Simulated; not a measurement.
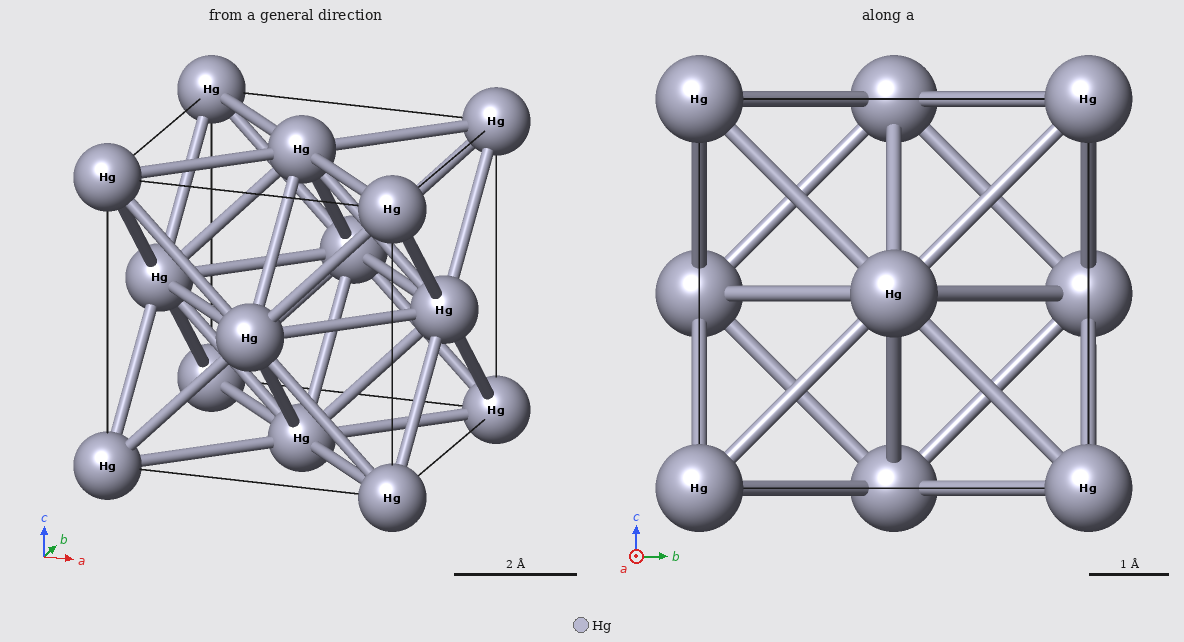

Figure: ball-and-stick view from a general direction and along the a axis. The wireframe shows the conventional unit cell.

The box has a = 4.988 Å, b = 4.988 Å, c = 4.988 Å, α = 90.00°, β = 90.00°, γ = 90.00°.

Sticks mark Hg–Hg up to 4.06 Å (cut-off distances).

The composition is Hg.

Q: Lattice type?

A: Face-centred cubic.

Q: State the space group and its number.

A: Fm-3m (No. 225), with Hg on 4a.

Q: Structure type?

A: Face-centred cubic (Cu type).

Q: How do the bonded atoms link up through the crystal?

A: The bonds build a three-dimensional framework.

The structure comes from a structure listed in the Materials Project. The cell was then strained or its atoms displaced on purpose. A calculation with the program used it as input.

The PBEsol single point behind this took 1.6 s (wall time) on one thread (processor not recorded). The program was a development build.
